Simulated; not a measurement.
SrHgO2 (space group R-3m, No. 166). Coordinates: the input geometry of an electronic-structure calculation (not necessarily at equilibrium).

Space group R-3m:H (No. 166). a = 3.848 Å, b = 3.848 Å, c = 19.125 Å, α = 90.00°, β = 90.00°, γ = 120.00°
```
atom  site  symmetry       x       y       z
  Sr    3b       -3m  0.3333  0.6667  0.1667
  Hg    3a       -3m  0.0000  0.0000  0.0000
   O    6c        3m  0.0000  0.0000  0.1037
```

Describe how the polyhedra about Sr are linked (bonds: O–Sr below 2.8 Å).

Sr: SrO6 octahedron, sharing edges with six neighbours.

They form layers of edge-sharing octahedra parallel to (001). Their corner atoms also have Hg as close neighbours (those links are not drawn).

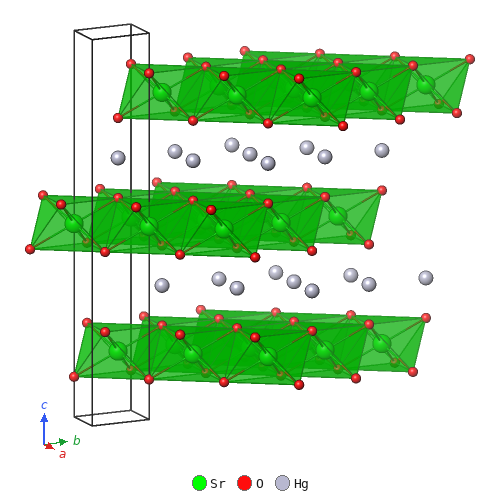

Polyhedra are drawn about Sr (bonds: O–Sr below 2.8 Å); other atoms are plain spheres.

Timing: the PBE single point behind this (4 atoms in its input) took 6.9 s on one thread (processor not recorded). The program was a development build.
